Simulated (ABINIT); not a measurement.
Consider CdS.

The calculation's input:

```
pp_dirpath "./"
pseudos "Cd.GGA_PBE-JTH.xml, S.GGA_PBE-JTH.xml"

acell 7.7942771716 7.7942771716 7.7942771716
rprim
     0.0000000000     0.7071067812     0.7071067812
     0.7071067812     0.0000000000     0.7071067812
     0.7071067812     0.7071067812     0.0000000000
ntypat 2
znucl 48 16
natom 2
typat 1 2
xcart
     0.0000000000     0.0000000000     0.0000000000
     8.2670793637     8.2670793637     8.2670793637

ecut 22.0
pawecutdg 44.0

kptopt 1
ngkpt 8 8 8
nshiftk 1
shiftk 0.0 0.0 0.0

ixc 11

nband 13
occopt 3
tsmear 0.05 eV

nstep 100
tolvrs 1.0e-9

iomode 3
prtwf 0
prteig 0
prtebands 0
enunit 2
prtden 1
prtvha 1
prtvclmb 1
prtpot 1
```

Run with:

```sh
abinit run.abi > log 2>&1
```

Below, planes, directions and counts refer to the conventional cell (a = 5.83 Å, b = 5.83 Å, c = 5.83 Å, α = 90.00°, β = 90.00°, γ = 90.00°).

Space group F-43m; computed pressure about 3 GPa in this cell.

Method: ABINIT 10.8.3, Kohn-Sham DFT of a periodic cell, PBE, JTH PAW PBE v2.0.

> What can the converged valence pseudo-density tell about the bonding?

Cd–S (2.53 Å): ρ is about 0.41 e/Å³ halfway.

> Does the calculation give a band gap?

It is gapped, with a Kohn–Sham gap of 1.1 eV on the k-point mesh (the band edges may lie off the mesh, which would make the gap smaller).

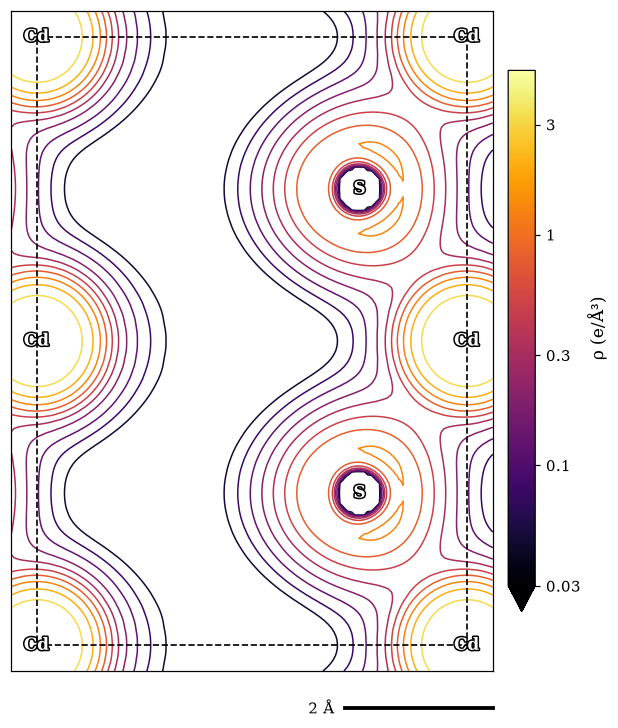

Computed valence pseudo-density on the (101) plane of the conventional cell. 

The density is the valence pseudo-density of a PAW calculation; it isn't the true density close to the nuclei.

Time and hardware: the PBE single point behind this (2 atoms in its input) took 35 s on one thread of Arm Neoverse V1. The host was shared with other jobs.
